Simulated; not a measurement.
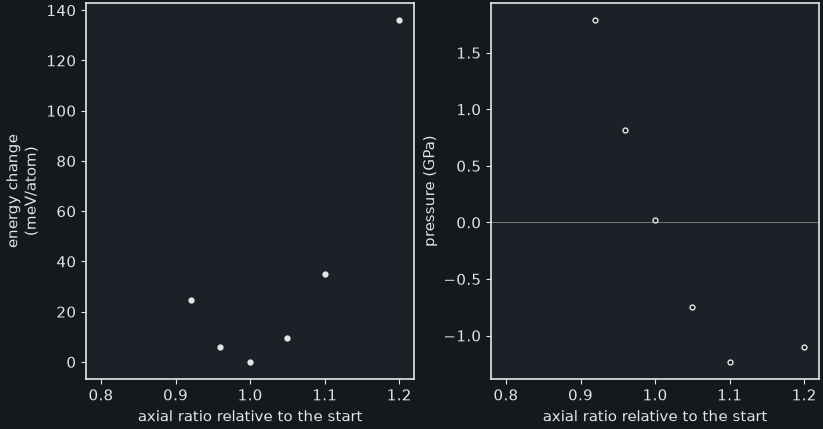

The plot gives the computed energy change and pressure against relative axial ratio for TiSi, space group Cmmm (No. 65).

The given structure:
```
CELL_PARAMETERS angstrom
1.80267 -2.06629 0.00000
1.80267 2.06629 0.00000
0.00000 0.00000 3.79270
ATOMIC_POSITIONS crystal
Ti 0.50000 0.50000 0.00000
Si 0.00000 0.00000 0.50000
```

Calculation: deformation of a crystal at fixed volume, lengths along the axis scaled against those across it, fractional coordinates fixed, by plane-wave density functional theory with PAW datasets, free energies less that of the undisturbed cell, pressure positive in compression; scalar-relativistic. Level: PBEsol, no spin polarisation.

- wave cutoff: 420 eV
- k mesh: 24×24×18
- occupations: Gaussian
- smearing width: 0.15 eV
- k shift: (0, 0, 0) (mesh steps)
- start: relaxed
- path: axial
- axis direction: (0, 0, 1) (Cartesian unit vector)

The points at relative axial ratio 0.80 and 0.85 are left out of the plot. What values does the calculation give there?

| axial ratio relative to the start | energy change (meV/atom) | pressure (GPa) |
| --- | --- | --- |
| 0.80 | 135 | 5.045 |
| 0.85 | 83 | 3.700 |

Limits of the calculation: the atomic fractions, and in a volume scan the shape, are frozen while scaling, which makes layered, chain and framework solids too stiff.

Cost: 8 of the runs behind this (PBEsol single point; inputs of 2 atoms) took 23 to 39 s of wall time each (median 29 s), on one thread of AMD EPYC 7R43 (Zen 3). Launch command: `dft run input.yaml --threads 1 --pin off --max-ram 2560MiB --backend cpu --events-out ev --progress --plain --runs-dir out`. The hosts were shared with other jobs. The program was a development build.
